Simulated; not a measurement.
System: SiO₂, space group P6_422 (No. 181).

Input of the run:
```
crystal:
  lattice:
    - [5.0386983833, 0.0, 0.0]
    - [-2.5193491916, 4.3636408019, 0.0]
    - [0.0, 0.0, 5.5248550046]
  atoms:
    - { symbol: Si, position: [0.0, 0.5, 0.3333333333] }
    - { symbol: Si, position: [0.5, 0.5, 0.6666666667] }
    - { symbol: Si, position: [0.5, 0.0, 0.0] }
    - { symbol: O, position: [0.5843949026, 0.7921974513, 0.8333333333] }
    - { symbol: O, position: [0.7921974513, 0.5843949026, 0.5] }
    - { symbol: O, position: [0.7921974513, 0.2078025487, 0.1666666667] }
    - { symbol: O, position: [0.4156050974, 0.2078025487, 0.8333333333] }
    - { symbol: O, position: [0.2078025487, 0.4156050974, 0.5] }
    - { symbol: O, position: [0.2078025487, 0.7921974513, 0.1666666667] }
basis:
  ecutwfc: 420
kpoints:
  mp_grid: { grid: [6, 6, 4] }
hamiltonian:
  xc: lda
scf:
  occupations: { method: fixed }
output:
  eigenvalues: true
phonons:
  method: dfpt
  dielectric: true
  rigid_motions: translations
  eigenvectors: true
```

Launched with:
```bash
dft run input.yaml --threads 4 --pin off --max-ram 12288MiB --backend cpu --events-out ev --progress --plain --runs-dir out
```

How it was computed, with an electronic-structure code: infrared-active and silent optical phonons at the zone centre of an insulator with atoms at rest in the given cell, intensity summed over the level, zero macroscopic field, imaginary frequencies are negative; PAW. Level: LDA, no spin polarisation.

- wave cutoff: 420 eV
- k mesh: 6×6×4
- occupations: fixed
- pressure: 0 GPa

Describe the result: the infrared spectrum of the zone-centre phonons.

One mode is imaginary, the softest at 72.1i cm⁻¹, so the structure is dynamically unstable. The strongest infrared line is at 1101.4 cm⁻¹, followed by 1106.4 (53 % of it), 393.3 (25 % of it) and 402.2 (16 % of it).

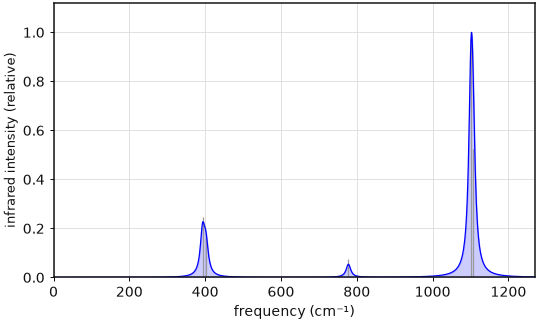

Lines are broadened by Lorentzians of 15 cm⁻¹ full width; the spectrum is scaled to its strongest line. These are zero-field (TO) frequencies; inactive modes don't show. Modes with imaginary frequency are left out of the spectrum.

The LDA phonon run behind this took 46 s on 4 threads of Intel Xeon Platinum 8375C (Ice Lake), with a peak memory of 1.5 GiB. The host was shared, and the program was a development build.
